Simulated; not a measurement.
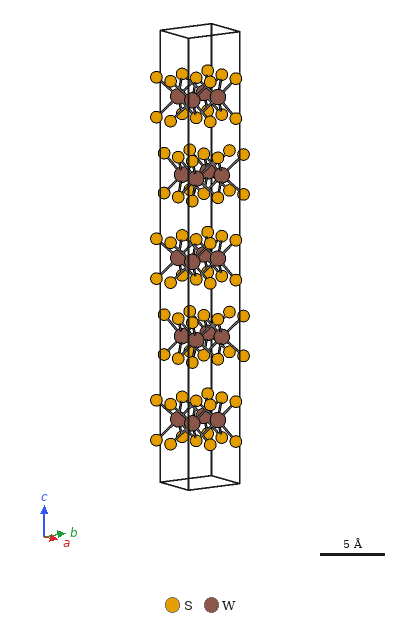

*The input geometry (ball-and-stick view of the 2 × 2 repeat of the cell, with the vacuum cut short, seen slightly off an axis; bonded neighbours outside the cell are drawn too). An atom can appear more than once, as a periodic image.*

Near neighbours in the periodic cell (some may lie outside the picture): S has 3 W at 2.40 Å; W has 6 S at 2.40 Å.

# Single-point calculation, with input and output: WS2

The run: single-point calculation of WS2 (slab, 15 atoms in the cell). Method and program: DFT PBEsol, scalar-relativistic, plane waves, PAW, no spin polarisation.

The structure derives from an entry of the Crystallography Open Database. It belongs to a series of runs on one base structure; here: (0 0 1) slab cut from the bulk.

**Output**
```
Engine: dft, x86_64-unknown-linux-gnu
Pseudopotentials: kind: paw
Pseudopotential: S, paw, valence charge 6, recommended cutoff 420 eV (normal), S.paw
Pseudopotential: W, paw, valence charge 14, recommended cutoff 420 eV (normal), W.paw
Functional definition: PBEsol
  exchange = pbesol_x
  correlation = pbesol_c
Crystal: 15 atoms, lattice volume = 373.043 Å³
Basis set: ecut = 420 eV, 7237 PW (Γ), exchange–correlation on 48×48×600 points (8 copies of the dense FFT grid, shifted against one another)
Bands: 80, of which v1, the nominal top of the filled ones, is band 65 counted from 1 (64 counted from 0)
Symmetry: 6 space group operations
k-points: 12 of 81 (time reversal used)
Non-local potential: S, projectors of the file, l = 0: 2, l = 1: 2, l = 2: 2
Non-local potential: W, projectors of the file, l = 0: 3, l = 1: 2, l = 2: 2, l = 3: 1
PAW form: soft (Blöchl's): semilocal exchange-correlation on the pseudo side does not see the compensation charge
PAW frozen core: S, regenerated for the run's functional, and the local potential with it (the file was generated under x = pbe(κ = 0.804, μ = 0.2195149727645171), c = pbe(β = 0.06672455060314922))
PAW frozen core: W, regenerated for the run's functional, and the local potential with it (the file was generated under x = pbe(κ = 0.804, μ = 0.2195149727645171), c = pbe(β = 0.06672455060314922))
PAW one-centre angular grid: S, 110 points (default); XC on 64 Gauss nodes
PAW one-centre angular grid: W, 590 points (default); XC on 64 Gauss nodes
Initial density: superposition of atomic densities (neutral atoms: chi_scale 0, normalization atom), corrected by the library's trained network
Initial wavefunctions: pseudopotential atomic-orbital guess
Functional: x = pbesol(κ = 0.804, μ = 0.12345679012345678), c = pbesol(β = 0.046)
SCF iter   1: F=—  HF=-60145.421036 eV  |F-HF|=—  |Δ(HF+E_count)|=         —  Δρ=7.58e-3  dr2=4.44e-1  ethr=1.77e-3  p=0.000 e·Å  D=2.17e-13 V/Å  ΔV_dip=-0.00 eV  dr2_dipole=7.55e-7  V_vac-E_F(+/−)=4.75/4.75 eV  ⟨swp⟩=7.4  Hψ=4455  notcnv=0
efield: sawtooth ramp at fractional position 0.9800 (placed from the atoms, in the widest stretch of the axis that holds none; the zero of the levels goes with the place), width 0.0400; the density the first Hamiltonian is built on has a dipole p = 0.000 e·Å; the dipole correction subtracts the counter field D = 2.17e-13 V/Å, which shifts the + side's vacuum level by -0.00 eV against the − side's; the planar-averaged density in the ramp window peaks in size at 4.5e-5 e/Å³
preconditioner: auto → Resta (q_TF=auto, 2.289 Å⁻¹)  ε∞=5.7  [insulator: Δε(μ)=1.243 eV  Ē_g=8.403 eV  σ=0.050 eV  W_gap=1.00  n_scr=30 (ndim 8)  ℏωp=18.2 eV  f_vac=0.276  D(μ)=0.00/eV (n_scr^D=0)  ε∞_Penn≈5.7  vacuum switching on, ρ_ref=5.1e-3 e/Å³]
SCF iter   2: F=—  HF=-60145.369777 eV  |F-HF|=—  |Δ(HF+E_count)|=   5.13e-2  Δρ=2.94e-3  dr2=3.05e-2  ethr=3.41e-4  p=-0.000 e·Å  D=-7.60e-5 V/Å  ΔV_dip=0.00 eV  dr2_dipole=4.30e-7  V_vac-E_F(+/−)=4.73/4.73 eV  ⟨swp⟩=3.6  Hψ=1683  notcnv=0  defer=94
SCF iter   3: F=—  HF=-60145.371195 eV  |F-HF|=—  |Δ(HF+E_count)|=   1.42e-3  Δρ=1.67e-3  dr2=5.36e-3  ethr=2.34e-5  p=-0.000 e·Å  D=-2.81e-5 V/Å  ΔV_dip=0.00 eV  dr2_dipole=5.59e-9  V_vac-E_F(+/−)=4.69/4.69 eV  ⟨swp⟩=2.0  Hψ=1308  notcnv=0  defer=94
SCF iter   4: F=—  HF=-60145.374273 eV  |F-HF|=—  |Δ(HF+E_count)|=   3.08e-3  Δρ=2.20e-4  dr2=5.01e-4  ethr=4.13e-6  p=-0.000 e·Å  D=-2.61e-5 V/Å  ΔV_dip=0.00 eV  dr2_dipole=1.31e-7  V_vac-E_F(+/−)=4.65/4.65 eV  ⟨swp⟩=2.8  Hψ=1908  notcnv=0  defer=94
SCF iter   5: F=—  HF=-60145.374309 eV  |F-HF|=—  |Δ(HF+E_count)|=   3.68e-5  Δρ=9.23e-5  dr2=1.26e-4  ethr=3.85e-7  p=0.000 e·Å  D=1.45e-5 V/Å  ΔV_dip=-0.00 eV  dr2_dipole=4.56e-8  V_vac-E_F(+/−)=4.62/4.62 eV  ⟨swp⟩=2.2  Hψ=1299  notcnv=0  defer=94
SCF iter   6: F=—  HF=-60145.374321 eV  |F-HF|=—  |Δ(HF+E_count)|=   1.20e-5  Δρ=4.52e-5  dr2=1.45e-5  ethr=9.69e-8  p=-0.000 e·Å  D=-6.68e-6 V/Å  ΔV_dip=0.00 eV  dr2_dipole=2.49e-9  V_vac-E_F(+/−)=4.62/4.62 eV  ⟨swp⟩=2.0  Hψ=1298  notcnv=0  defer=94
SCF iter   7: F=—  HF=-60145.373898 eV  |F-HF|=—  |Δ(HF+E_count)|=   4.23e-4  Δρ=1.77e-5  dr2=2.46e-6  ethr=1.12e-8  p=-0.000 e·Å  D=-2.19e-6 V/Å  ΔV_dip=0.00 eV  dr2_dipole=2.75e-11  V_vac-E_F(+/−)=4.62/4.62 eV  ⟨swp⟩=2.2  Hψ=1512  notcnv=0  defer=94
SCF iter   8: F=—  HF=-60145.373899 eV  |F-HF|=—  |Δ(HF+E_count)|=   5.97e-7  Δρ=6.33e-6  dr2=4.70e-7  ethr=1.89e-9  p=-0.000 e·Å  D=-1.41e-6 V/Å  ΔV_dip=0.00 eV  dr2_dipole=2.00e-10  V_vac-E_F(+/−)=4.61/4.61 eV  ⟨swp⟩=2.1  Hψ=1570  notcnv=0  defer=94
SCF iter   9: F=—  HF=-60145.373899 eV  |F-HF|=—  |Δ(HF+E_count)|=   2.07e-8  Δρ=3.55e-6  dr2=1.06e-7  ethr=7.69e-11  p=-0.000 e·Å  D=-3.37e-7 V/Å  ΔV_dip=0.00 eV  dr2_dipole=1.04e-12  V_vac-E_F(+/−)=4.61/4.61 eV  ⟨swp⟩=19.5  Hψ=8908  notcnv=0
SCF iter  10: F=-60145.373899 eV  HF=-60145.373899 eV  |F-HF|=1.24e-9  |Δ(HF+E_count)|=   6.91e-9  Δρ=7.46e-7  dr2=5.30e-9  ethr=7.69e-11  p=-0.000 e·Å  D=-2.73e-7 V/Å  ΔV_dip=0.00 eV  dr2_dipole=1.44e-12  V_vac-E_F(+/−)=4.61/4.61 eV  ⟨swp⟩=10.2  Hψ=6865  notcnv=0
SCF 1 converged in 10 iterations: F = -60145.373899 eV  dr2 = 5.30e-9
  greatest PAW one-centre occupation: 1.000 electrons in one spin orbital (limit 2), on the W atom at site 13 (counted from 0), in its partial waves of l = 0
```

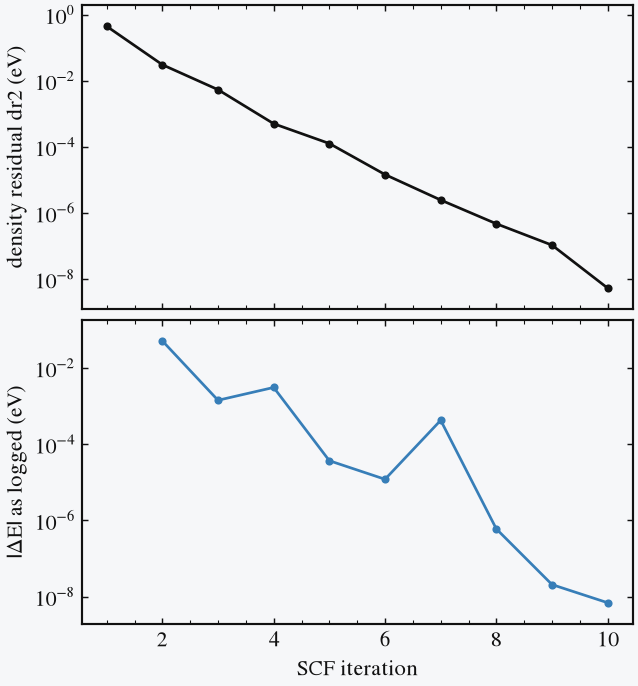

*Convergence of the self-consistent field: density residual dr2 and size of the energy change against the SCF iteration.*

The residual falls at every step.

```
WARN: The output density's exchange-correlation potential varies sharply where the density is thin. Do not read a vacuum level from v_tot or v_xc, or from such a field of the output density. On a cell that repeats whose density bears no net charge and no dipole along the vacuum's axis use v_es (v_loc + v_h of the components); under efield.dipole_correction with no amplitude use v_es + v_field, which holds any external_charges[].barrier, or the levels of the report's work_function block, which leave it out; under a non-zero efield.amplitude the vacuum is tilted and has no level; on a cell that repeats and bears such a dipole with no correction it is tilted too, and efield.dipole_correction with no amplitude gives each side of its ramp a level where efield: is served; in a cell that repeats whose density bears a net charge (total_charge, or a fill off its count) it is curved and has none; of a slab under crystal.periodic whose density bears no net charge use v_es, which has a level on each side, short of where the two are joined; of another it falls or rises all the way out and has none; of a slab beside external_charges read slab_vacuum_level instead, which it has where they leave it neutral. The grid or the basis barely resolves most such structure, and the values can differ between equally converged runs; as a rule a tighter scf.convergence.dr2_threshold does not remove it. Where the density itself ripples (under the LDA too) a higher basis.ecutwfc lessens it. The files hold the spikes' plane waves up to the density's cutoff. Files: v_tot_of_output_density and the like, and their columns of v_z.tsv (output.write_potential); v_xc_of_output_density and the like, and their columns of v_comp_z.tsv (output.write_potential_components). Measured: with its Gaussian average of σ = 0.25 Å subtracted twice, the exchange-correlation potential is over 0.1 eV at 1 of the grid points where the equally averaged density (valence and model cores) is under 1e-3 e/Å³, and 0.206 eV at the most among them, at an averaged density of 4.3e-9 e/Å³. The input density's (outcome.potential() and, of a run that writes arrays, v_tot and v_xc) is over 0.1 eV, so measured, at 1 points of its own thin density, 0.105 eV at the most. See output.write_potential in the manual, Limitations
SCF converged after 10 iterations
Free energy (F): -60145.373899 eV
Harris-Foulkes:  -60145.373899 eV  (|F-HF|=1.24e-9)
Internal energy: -60145.373899 eV  (E = F + TS)
E sigma→0 (E₀):  -60145.373899 eV
Fermi energy:    7.307393 eV
Dipole field:    D = 0.000001 V/Å  (p = 0.000002 e·Å, saw-weighted, corrected)
Work function:   Φ+ = 4.6113 eV   Φ− = 4.6113 eV
Levels:          The Fermi level and band energies are counted from a zero that moves with the ramp; work functions are not
--- Per-component energies (eV) ---
  E_band       = -1567.841675
  E_kinetic    = 3334.812213
  E_local      = -110565.612763  (includes V_loc(G=0)·N_el)
  E_nonlocal   = 301.618541
  E_hartree    = 54061.835198
  E_xc         = -2293.736790
  E_vxc        = -2075.202858  (∫ρ·V_xc dr)
  E_paw        = -48022.651293  (= ΣΔE_a)
  E_vpaw       = -687.106407  (= ΣTr[D̂ρ^β])
  E_aug_tail   = -0.000331  (compensation charges beyond the density's cutoff)
  E_efield     = 0.000000  (sawtooth field / dipole correction)
  E_vefield    = 0.000000  (∫n·V_field dr)
  E_ewald      = 43036.632871
  E_core_change = 1.728454  (= ΣΔE_core)
  E_smearing   = -0.000000  (= −TS)
  E_closure    = 0.000000  (closes the sum)
  Σ components = -60145.373899   (vs F -60145.373899, Δ=0.00e0)
--- Forces (eV/Å), atoms counted from 1 ---
  atom   1  S     -0.00000000     0.00000000     0.01836551
  atom   2  W     -0.00000000     0.00000000    -0.01979148
  atom   3  S      0.00000000    -0.00000000     0.00150699
  atom   4  S      0.00000000     0.00000000    -0.00069420
  atom   5  W      0.00000000    -0.00000000    -0.00016681
  atom   6  S      0.00000000     0.00000000     0.00038580
  atom   7  S     -0.00000000    -0.00000000    -0.00039062
  atom   8  W     -0.00000000     0.00000000    -0.00000003
  atom   9  S      0.00000000    -0.00000000     0.00039103
  atom  10  S      0.00000000     0.00000000    -0.00038466
  atom  11  W      0.00000000    -0.00000000     0.00016599
  atom  12  S      0.00000000     0.00000000     0.00069373
  atom  13  S     -0.00000000    -0.00000000    -0.00150498
  atom  14  W     -0.00000000     0.00000000     0.01979147
  atom  15  S     -0.00000000    -0.00000000    -0.01836746
  max |Σ_I F_I| component: 2.78e-7 eV/Å
--- Stress (GPa, compression-positive) ---
       -0.014634      -0.000000       0.000000
       -0.000000      -0.014634      -0.000000
        0.000000      -0.000000      -0.018953
  P = ⅓ Tr σ = -0.0161 GPa (-0.161 kbar)
--- Band table (eV; the first three rows and the last of 12) ---
  k-point 0: bands = ["-67.6662", "-67.6662", "-67.6662", "-67.6649", "-67.6649", "-31.9807", "-31.9807", "-31.9807", "-31.9792", "-31.9792", "-31.7831", "-31.7831", "-31.7831", "-31.7831", "-31.7831", "-31.7831", "-31.7815", "-31.7815", "-31.7815", "-31.7815", "-8.7958", "-8.7663", "-8.7260", "-8.6864", "-8.6586", "-7.1680", "-7.1060", "-7.0261", "-6.9511", "-6.8993", "-0.7063", "-0.5658", "-0.3661", "-0.1559", "0.0049", "3.1985", "3.3185", "3.3185", "3.3209", "3.3209", "3.3238", "3.3238", "3.3268", "3.3268", "3.3271", "3.3271", "3.5003", "3.9238", "4.3983", "4.5916", "4.5916", "4.5990", "4.5990", "4.6082", "4.6082", "4.6161", "4.6161", "4.6205", "4.6205", "4.8432", "5.6907", "5.9926", "6.2961", "6.5244", "6.6616", "9.1537", "9.1537", "9.1538", "9.1538", "9.1566", "9.1566", "9.1623", "9.1623", "9.1636", "9.1636", "9.2793", "9.2793", "9.3063", "9.3063", "9.3387"]
  k-point 1: bands = ["-67.6639", "-67.6638", "-67.6638", "-67.6625", "-67.6625", "-31.9724", "-31.9723", "-31.9723", "-31.9709", "-31.9709", "-31.8288", "-31.8288", "-31.8288", "-31.8272", "-31.8272", "-31.7937", "-31.7937", "-31.7936", "-31.7920", "-31.7920", "-8.5828", "-8.5534", "-8.5133", "-8.4736", "-8.4457", "-7.0820", "-7.0228", "-6.9471", "-6.8765", "-6.8280", "-0.4565", "-0.3186", "-0.1208", "0.0899", "0.2530", "2.7939", "2.7984", "2.8042", "2.8085", "2.8121", "2.8621", "3.0975", "3.3821", "3.5243", "3.5282", "3.5330", "3.5370", "3.5384", "3.6184", "3.7542", "4.2699", "4.2784", "4.2890", "4.2982", "4.3036", "4.6310", "4.6769", "4.7783", "4.9634", "5.2152", "5.6837", "5.9171", "6.1256", "6.2678", "6.3464", "8.7937", "8.8308", "8.8881", "8.9474", "8.9908", "8.9971", "9.0809", "9.0910", "9.0914", "9.0949", "9.0951", "9.1086", "9.1466", "9.1848", "9.2124"]
  k-point 2: bands = ["-67.6579", "-67.6579", "-67.6579", "-67.6566", "-67.6566", "-31.9513", "-31.9512", "-31.9512", "-31.9498", "-31.9498", "-31.9431", "-31.9430", "-31.9430", "-31.9414", "-31.9414", "-31.8203", "-31.8203", "-31.8203", "-31.8187", "-31.8187", "-7.9994", "-7.9712", "-7.9322", "-7.8934", "-7.8660", "-6.8471", "-6.7966", "-6.7331", "-6.6751", "-6.6358", "0.1375", "0.2583", "0.4344", "0.6260", "0.7765", "1.7713", "1.7853", "1.8073", "1.8371", "1.8713", "2.1709", "2.3336", "2.4963", "2.6135", "2.6772", "3.6287", "3.6382", "3.6507", "3.6622", "3.6694", "4.0475", "4.0564", "4.0669", "4.0756", "4.0805", "4.3531", "4.4421", "4.5906", "4.7791", "4.9562", "5.3677", "5.4252", "5.4695", "5.4904", "5.4966", "8.1924", "8.3218", "8.5078", "8.7133", "8.7778", "8.8081", "8.8493", "8.8901", "8.9040", "8.9192", "9.1507", "9.2721", "9.3928", "9.4877", "9.5485"]
  k-point 11: bands = ["-67.6437", "-67.6436", "-67.6436", "-67.6423", "-67.6423", "-32.0675", "-32.0675", "-32.0675", "-32.0658", "-32.0658", "-32.0296", "-32.0296", "-32.0296", "-32.0279", "-32.0279", "-31.9003", "-31.9002", "-31.9002", "-31.8988", "-31.8988", "-6.1171", "-6.1170", "-6.1170", "-6.1096", "-6.1096", "-6.0542", "-6.0541", "-6.0541", "-6.0455", "-6.0455", "0.1942", "0.2158", "0.2449", "0.2733", "0.2930", "0.6751", "0.6766", "0.6796", "0.6935", "0.6942", "1.4909", "1.5273", "1.5735", "1.6160", "1.6447", "2.1721", "2.1724", "2.2340", "2.2379", "2.2741", "2.7833", "2.8074", "2.8651", "2.9100", "2.9353", "3.7525", "3.7684", "3.7883", "3.8196", "3.8271", "6.0965", "6.1259", "6.1668", "6.2080", "6.2378", "8.1122", "8.1122", "8.1123", "8.1149", "8.1150", "9.0044", "9.1754", "9.4189", "9.6792", "9.8838", "10.2288", "10.2348", "10.2654", "10.2924", "10.3053"]
```

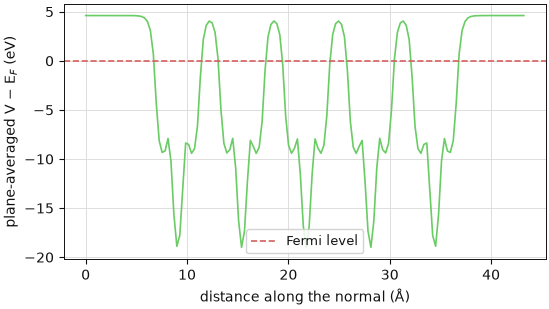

*Plane average of the electrostatic potential energy of an electron across the cell, from the Fermi level.*

The vacuum level lies 4.61 eV above the Fermi level.

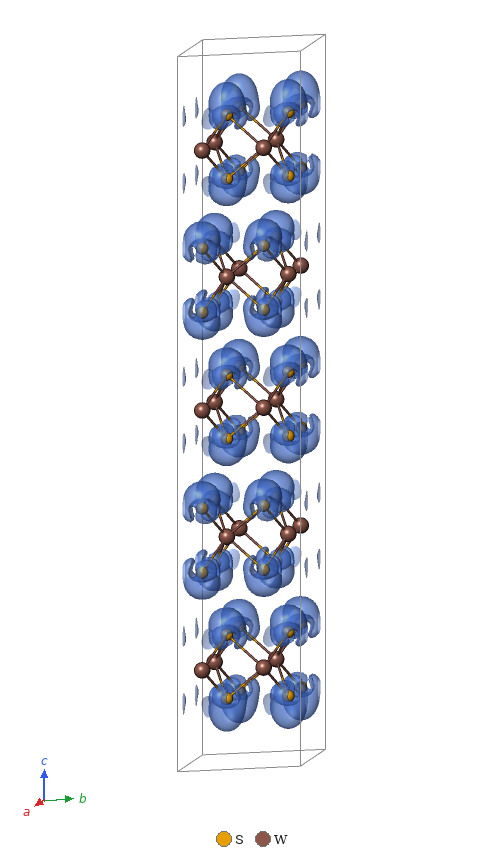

*Isosurface of the ELF at 0.8 (blue), seen slightly off an axis. Only the valence region is drawn (cores and ρ < 0.01 e/Å³ removed). Sticks mark near contacts.*

Along the contacts the grid gives the following. W–S (2.40 Å): the ELF is about 0.50 at the midpoint. The plotted fields are those of the smooth pseudo-waves, so they aren't physical inside the PAW spheres.

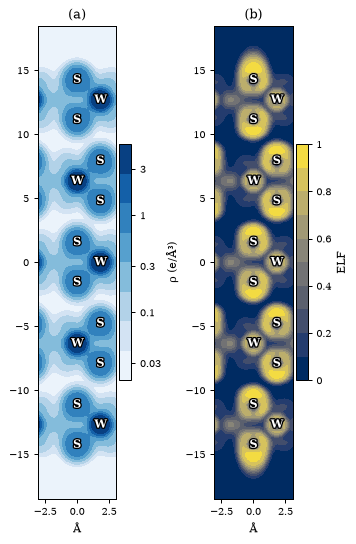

*(a) valence charge density (pseudo); (b) ELF on the (110) plane of the calculation cell, a cut from vacuum to vacuum.*

Atoms in the plane: S and W. W–S (2.40 Å): ρ at the midpoint is about 0.64 e/Å³; the ELF is about 0.50 at the midpoint. The density dies away to nearly zero in the vacuum. The strong features right at W lie inside the PAW spheres (semicore, d or f shells) and say nothing about bonding.

This output came from the following input.

**Input**
```yaml
crystal:
  lattice:
    - [3.1461313789, 0.0, 0.0]
    - [-1.5730656895, 2.7246296978, 0.0]
    - [0.0, 0.0, 43.5185974013]
  atoms:
    - { symbol: S, position: [0.3333333333, 0.6666666667, 0.1723401131] }
    - { symbol: W, position: [0.6666666667, 0.3333333333, 0.2083607352] }
    - { symbol: S, position: [0.3333333333, 0.6666666667, 0.2443813573] }
    - { symbol: S, position: [0.6666666667, 0.3333333333, 0.3181597455] }
    - { symbol: W, position: [0.3333333333, 0.6666666667, 0.3541803676] }
    - { symbol: S, position: [0.6666666667, 0.3333333333, 0.3902009897] }
    - { symbol: S, position: [0.3333333333, 0.6666666667, 0.4639793779] }
    - { symbol: W, position: [0.6666666667, 0.3333333333, 0.5] }
    - { symbol: S, position: [0.3333333333, 0.6666666667, 0.5360206221] }
    - { symbol: S, position: [0.6666666667, 0.3333333333, 0.6097990103] }
    - { symbol: W, position: [0.3333333333, 0.6666666667, 0.6458196324] }
    - { symbol: S, position: [0.6666666667, 0.3333333333, 0.6818402545] }
    - { symbol: S, position: [0.3333333333, 0.6666666667, 0.7556186427] }
    - { symbol: W, position: [0.6666666667, 0.3333333333, 0.7916392648] }
    - { symbol: S, position: [0.3333333333, 0.6666666667, 0.8276598869] }
basis:
  ecutwfc: 420
kpoints:
  mp_grid: { grid: [9, 9, 1] }
hamiltonian:
  xc: pbesol
scf:
  occupations: { method: gaussian, width: 0.05 }
output:
  forces: true
  stress: true
  eigenvalues: true
  write_density: true
  write_potential: true
  elf: true
  volumetric_format: npy
efield:
  axis: 3
  dipole_correction: true
  ramp_width: 0.04
```

Run as:
```bash
dft run input.yaml --threads 2 --pin off --max-ram 5120MiB --backend cpu --events-out ev --progress --plain --runs-dir out
```

**Key numbers**

- outcome: converged
- electrons treated: 130
- free energy: −60145.3739 eV
- vacuum level above the Fermi level, top face: 4.61 eV
- vacuum level above the Fermi level, bottom face: 4.61 eV
- Fermi energy: 7.307 eV
- gap on the k-point mesh: 1.30 eV
- vacuum level above the Fermi level (upper face): 4.61 eV
- largest force (length of the vector): 0.020 eV/Å
- hardware: 2 threads of AMD EPYC (Zen 5), 32 GiB of memory available, shared host
- wall time: 10 s (CPU time 20 s)
- peak memory: 0.86 GiB

**Notes**

The program warns: the exchange-correlation potential is rough where the density is thin. Spin–orbit coupling is left out, which matters for W.
